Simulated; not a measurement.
# Mending a single-point calculation on KNaCl2

System: KNaCl2 (R-3m, 4 atoms in the cell).
Method of run 1: DFT PBE, scalar-relativistic, plane waves, PAW.

The structure derives from a Materials Project entry. Text and figures count atoms from 1; the logs count them from 0 in places.

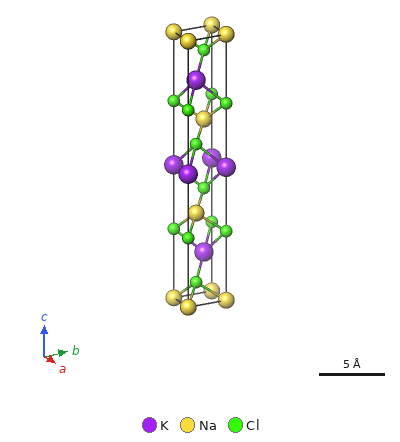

The input geometry (ball-and-stick view of the cell 3 times as large as that of the calculation, set on its symmetry axes, seen slightly off an axis). Near neighbours in the crystal (not all of them lie inside the picture): K has 6 Cl at 3.09 Å; Na has 6 Cl at 2.86 Å; Cl has 3 K at 3.09 Å and 3 Na at 2.86 Å.

### Input file, run 1
```yaml
crystal:
  lattice:
    - [2.0863204489, 1.2045376728, 6.9494889109]
    - [-2.0863204489, 1.2045376728, 6.9494889109]
    - [0.0, -2.4090753456, 6.9494889109]
  atoms:
    - { symbol: K, position: [0.5, 0.5, 0.5] }
    - { symbol: Na, position: [0.0, 0.0, 0.0] }
    - { symbol: Cl, position: [0.7404658, 0.7404658, 0.7404658] }
    - { symbol: Cl, position: [0.2595342, 0.2595342, 0.2595342] }
  symmetry: { time_reversal: false }
basis: {}
kpoints:
  mp_grid: { grid: [3, 3, 3], shift: [0.25, 0.25, 0.25] }
hamiltonian:
  xc: pbe
scf:
  occupations: { method: gaussian, width: 0.1 }
  n_extra_bands: 3
output:
  forces: true
  stress: true
  eigenvalues: true
```

Command:
```bash
dft run input.yaml --threads 1 --pin off --max-ram 1331MiB --backend cpu --events-out ev --progress --plain --runs-dir out
```

Hardware: 1 CPU thread, shared host.

### Output (run 1)
```
Error: inconsistent input (crystal.symmetry.time_reversal, crystal.symmetry.detect): time_reversal: false is refused where crystal.symmetry.detect is not typed false — with detection left on, false cannot take time reversal from the run: detection, or the section that takes its place, decides whether it is kept; type detect: false (a key that needs symmetry detection or time reversal refuses this as the deck is read) to solve every point of the mesh, or of kpoints.list, by itself, or drop time_reversal
```

Q: Diagnose this run and give a change of the input that cures it.

A: The program refused the input: “inconsistent input (crystal.symmetry.time_reversal, crystal.symmetry.detect): time_reversal: false is refused where crystal.symmetry.detect is not typed false — with detection left on, false cannot take time reversal from the run: detection, or the section that takes its place, decides whether it is kept …” The k-point mesh is coarse (a preliminary or cheap run), so energies and forces are approximate.

A run of the same system that converges differs from this input as follows (lines with − go, lines with + come):
```diff
-  symmetry: { time_reversal: false }
```

### Output, shortened to warnings, some set-up lines, iterations and results (run 2)
```
Basis set: ecut = 420 eV, 2021 PW (Γ), FFT grids on a1−a3, a2−a3, a3, exchange–correlation on 60×60×100 points (8 copies of the dense FFT grid, shifted against one another)
Symmetry: 12 space group operations
k-points: 10 of 27
Initial density: superposition of atomic densities (neutral atoms: chi_scale 0, normalization atom), corrected by the library's trained network
[...]
SCF iter   1: F=—  HF=-5190.682932 eV  |F-HF|=—  |Δ(HF+E_count)|=         —  Δρ=5.28e-4  dr2=1.20e-3  ethr=1.77e-3  ⟨swp⟩=7.5  Hψ=967  notcnv=0
SCF iter   2: F=—  HF=-5190.681959 eV  |F-HF|=—  |Δ(HF+E_count)|=   9.73e-4  Δρ=2.39e-4  dr2=6.16e-5  ethr=3.76e-6  ⟨swp⟩=2.1  Hψ=421  notcnv=0
SCF iter   3: F=—  HF=-5190.681976 eV  |F-HF|=—  |Δ(HF+E_count)|=   1.68e-5  Δρ=1.26e-4  dr2=2.04e-5  ethr=1.93e-7  ⟨swp⟩=2.1  Hψ=323  notcnv=0
SCF iter   4: F=—  HF=-5190.681989 eV  |F-HF|=—  |Δ(HF+E_count)|=   1.30e-5  Δρ=1.94e-5  dr2=8.44e-7  ethr=6.38e-8  ⟨swp⟩=2.6  Hψ=289  notcnv=0
SCF iter   5: F=-5190.681989 eV  HF=-5190.681989 eV  |F-HF|=2.52e-8  |Δ(HF+E_count)|=   6.64e-7  Δρ=6.72e-6  dr2=5.89e-8  ethr=2.64e-9  ⟨swp⟩=2.4  Hψ=290  notcnv=0
SCF iter   6: F=-5190.681989 eV  HF=-5190.681989 eV  |F-HF|=4.24e-9  |Δ(HF+E_count)|=   4.96e-8  Δρ=1.79e-6  dr2=6.13e-9  ethr=1.84e-10  ⟨swp⟩=2.5  Hψ=717  notcnv=0
SCF 1 converged in 6 iterations: F = -5190.681989 eV  dr2 = 6.13e-9
SCF converged after 6 iterations
Free energy (F): -5190.681989 eV
Harris-Foulkes:  -5190.681989 eV  (|F-HF|=4.24e-9)
Internal energy: -5190.681989 eV  (E = F + TS)
E sigma→0 (E₀):  -5190.681989 eV
Fermi energy:    3.746055 eV
--- Per-component energies (eV) ---
  E_band       = -361.074506
  E_kinetic    = 699.812498
  E_local      = -2383.113568  (includes V_loc(G=0)·N_el)
  E_nonlocal   = 184.645450
  E_hartree    = 830.966455
  E_xc         = -390.488286
  E_vxc        = -461.717291  (∫ρ·V_xc dr)
  E_paw        = -2363.772477  (= ΣΔE_a)
  E_vpaw       = -62.634066  (= ΣTr[D̂ρ^β])
  E_aug_tail   = 0.000136  (compensation charges beyond the density's cutoff)
  E_ewald      = -1768.732196
  E_smearing   = -0.000000  (= −TS)
  E_closure    = 0.000000  (closes the sum)
  Σ components = -5190.681989   (vs F -5190.681989, Δ=0.00e0)
--- Forces (eV/Å), atoms counted from 1 ---
  atom   1  K     -0.00000000     0.00000000     0.00000000
  atom   2  Na     0.00000000     0.00000000     0.00000000
  atom   3  Cl     0.00000000    -0.00000000     0.03316079
  atom   4  Cl     0.00000000     0.00000000    -0.03316079
  max |Σ_I F_I| component: 1.39e-17 eV/Å
--- Stress (GPa, compression-positive) ---
        1.168813       0.000000      -0.000000
        0.000000       1.168813      -0.000000
       -0.000000      -0.000000       0.966411
  P = ⅓ Tr σ = 1.1013 GPa (11.013 kbar)
```

### The two runs side by side

| quantity | run 1 | run 2 |
| --- | --- | --- |
| outcome | refused | converged |
| free energy per atom (eV) | – | −1297.6705 |
| gap on the mesh (eV) | – | 5.18 |
| pressure (GPa) | – | 1.10 |
| volume per atom (Å³) | – | 26.20 |
| largest force (eV/Å) | – | 0.033 |
| SCF iterations | – | 6 |
| irreducible k-points | – | 10 |
| plane waves at Γ | – | 2021 |
